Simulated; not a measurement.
**CdWO4: density, localisation and related maps**

The calculation's input:

```
crystal:
  lattice:
    - [5.04, 0.0, 0.0]
    - [0.0, 5.8701, 0.0]
    - [-0.1309573182, 0.0, 5.0824131071]
  atoms:
    - { symbol: W, position: [-0.005503, 0.815492, 0.747235] }
    - { symbol: W, position: [0.002435, 0.172603, 0.251929] }
    - { symbol: Cd, position: [0.494169, 0.297902, 0.744179] }
    - { symbol: Cd, position: [0.502435, 0.694615, 0.241145] }
    - { symbol: O, position: [0.239197, 0.63406, 0.886946] }
    - { symbol: O, position: [0.760549, 0.625107, 0.61269] }
    - { symbol: O, position: [0.755824, 0.370608, 0.122602] }
    - { symbol: O, position: [0.247305, 0.372314, 0.380506] }
    - { symbol: O, position: [0.209357, 0.904974, 0.44782] }
    - { symbol: O, position: [0.796719, 0.895763, 0.043084] }
    - { symbol: O, position: [0.805568, 0.097161, 0.551363] }
    - { symbol: O, position: [0.197457, 0.101878, 0.942642] }
hamiltonian:
  xc: pbe
  pseudopotentials: { kind: paw }
kpoints:
  mp_grid: { grid: [5, 5, 5] }
scf:
  occupations: { method: fermi_dirac, width: 0.05 }
output:
  forces: true
  stress: true
  eigenvalues: true
  write_density: true
  write_potential: true
  elf: true
  volumetric_format: npy
```

Command:

```sh
dft run input.yaml --threads 4 --pin off --max-ram 11264MiB --backend cpu --events-out ev --progress --plain --runs-dir out
```

Below, planes, directions and counts refer to the conventional cell (a = 5.04 Å, b = 5.08 Å, c = 5.87 Å, α = 90.00°, β = 90.00°, γ = 91.48°).

Space group P1; changed on purpose from its base cell (atoms moved at random by about 0.05 A); not relaxed (largest force 1.9 eV/Å); computed pressure about 6 GPa in this cell.

Theory: Kohn-Sham DFT of a periodic cell, PBE, built-in PAW.

In a PAW calculation such maps are meaningful between the atoms, not at the nuclei.

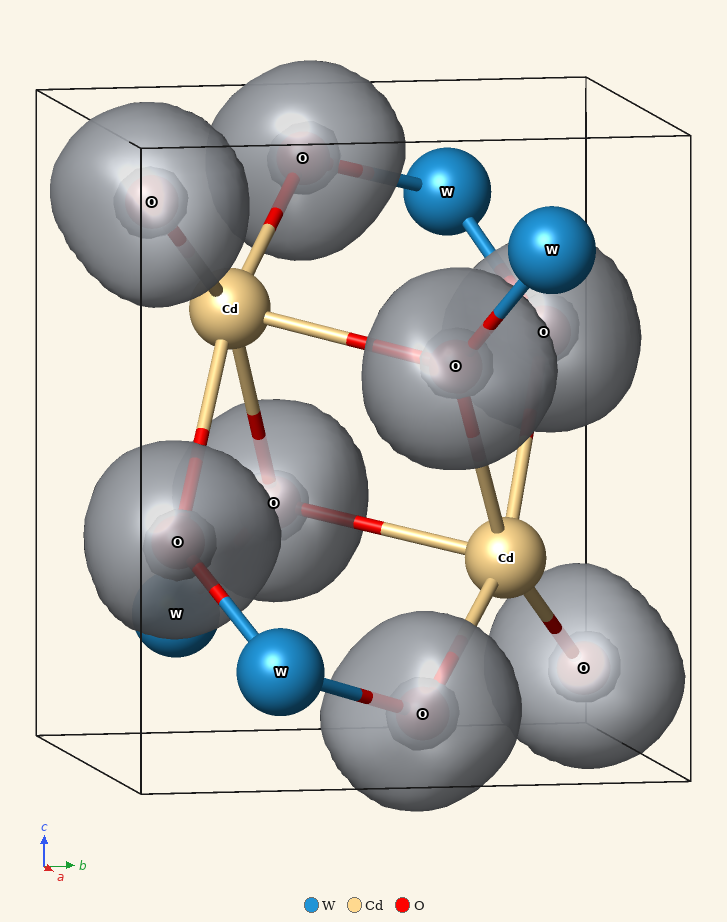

Figure 1. Isosurface of the ELF at 0.65 (grey), seen slightly off an axis. Core shells and regions of very low density are left out. Sticks mark near contacts.

**Where are the electrons localised?**

The ELF exceeds this value in eight regions wrapped around O (the valence shell of each), counted in one cell of 12 atoms. Any copies at cell faces, edges or corners count once. Profiles from the grid: W–O (1.75 Å): the ELF peaks at about 0.75 in the valence shell of O, 0.5 Å from its nucleus, and drops to about 0.30 between the two atoms. Cd–O (2.16 Å): the ELF peaks at about 0.85 in the valence shell of O, 0.6 Å from its nucleus, and drops to about 0.10 between the two atoms: no shared electron pair shows on this line.

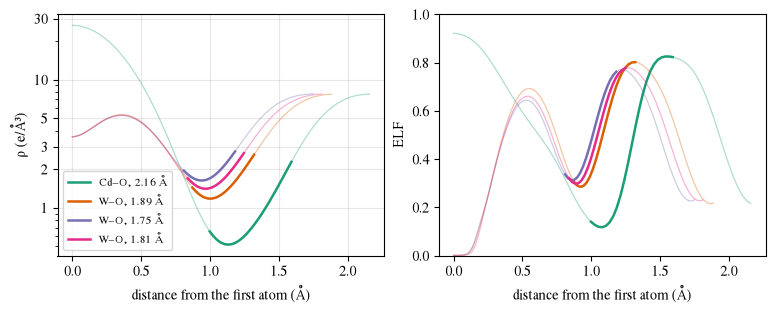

Figure 2. Valence charge density (pseudo) and ELF along straight lines between neighbouring atoms. Thin, pale parts lie inside the atomic spheres.

**Compare the contacts.**

Cd–O (2.16 Å): ρ is about 0.53 e/Å³ halfway; the ELF peaks at about 0.85 in the valence shell of O, 0.6 Å from its nucleus, and drops to about 0.10 between the two atoms (no localised pair shows between them).
W–O (1.89 Å): ρ is about 1.2 e/Å³ halfway; the ELF peaks at about 0.80 in the valence shell of O, 0.6 Å from its nucleus, and drops to about 0.30 between the two atoms.
W–O (1.75 Å): the density is about 1.7 e/Å³ at the midpoint; the ELF peaks at about 0.75 in the valence shell of O, 0.5 Å from its nucleus, and drops to about 0.30 between the two atoms.
W–O (1.81 Å): ρ is about 1.5 e/Å³ halfway; the ELF peaks at about 0.80 in the valence shell of O, 0.5 Å from its nucleus, and drops to about 0.30 between the two atoms.

**Does the calculation make it a metal, or give it a gap?**

It is gapped, with a Kohn–Sham gap of 3.1 eV on the k-point mesh, an upper bound to the gap of this method.

Run time: the PBE single point behind this (12 atoms in its input) needed 27 s of wall time on 4 threads of Arm Neoverse V1, with a peak memory of 0.82 GiB. The host was shared with other jobs. The program was a development build.
